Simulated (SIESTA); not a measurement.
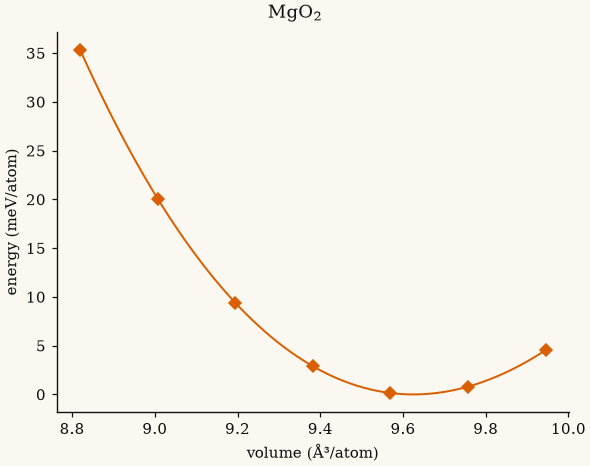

The plot gives the computed energy against volume for MgO₂, space group Pa-3 (No. 205).

Starting cell:
```yaml
crystal:
  lattice:
    - [4.82861, 0.00000, 0.00000]
    - [0.00000, 4.82861, 0.00000]
    - [0.00000, 0.00000, 4.82861]
  atoms:
    - { symbol: Mg, position: [0.00000, 0.00000, 0.00000] }
    - { symbol: Mg, position: [0.50000, 0.00000, 0.50000] }
    - { symbol: Mg, position: [0.50000, 0.50000, 0.00000] }
    - { symbol: Mg, position: [0.00000, 0.50000, 0.50000] }
    - { symbol: O, position: [0.58942, 0.91058, 0.08942] }
    - { symbol: O, position: [0.91058, 0.08942, 0.58942] }
    - { symbol: O, position: [0.08942, 0.58942, 0.91058] }
    - { symbol: O, position: [0.41058, 0.41058, 0.41058] }
    - { symbol: O, position: [0.58942, 0.58942, 0.58942] }
    - { symbol: O, position: [0.91058, 0.41058, 0.08942] }
    - { symbol: O, position: [0.08942, 0.91058, 0.41058] }
    - { symbol: O, position: [0.41058, 0.08942, 0.91058] }
```

Computed with SIESTA 5.4.2: DFT in numerical atomic orbitals with pseudopotentials, no spin polarisation; energies at scaled volumes of the given cell, shape and fractions fixed, counted from the fit's minimum, third-order Birch-Murnaghan fit. Level: PBEsol.

k mesh 4×4×4; occupations Fermi–Dirac; smearing width 0.05 eV; potentials PseudoDojo 0.4 standard, converted to PSML, two zetas on semicore shells; program settings basis DZP, mesh cutoff 800 Ry.

From this curve and the settings, what does the calculation give for the pressure at the same points?

The pressure falls from 15.16 GPa at volume 8.8189 Å³/atom to −4.49 GPa at 9.9447 Å³/atom, and changes sign near 9.63 Å³/atom.

| volume (Å³/atom) | pressure (GPa) |
| --- | --- |
| 8.8189 | 15.16 |
| 9.0065 | 11.02 |
| 9.1942 | 7.27 |
| 9.3818 | 3.88 |
| 9.5694 | 0.87 |
| 9.7571 | −1.90 |
| 9.9447 | −4.49 |

Keep in mind: mulliken charges mean little with such far-reaching orbitals; the atomic fractions, and in a volume scan the shape, are frozen while scaling, which makes layered, chain and framework solids too stiff.

Time and hardware: the PBEsol equation of state behind this (12 atoms in its input) took 15 min of wall time on one thread of Arm Neoverse V1. The host was shared with other jobs, which can slow a run.
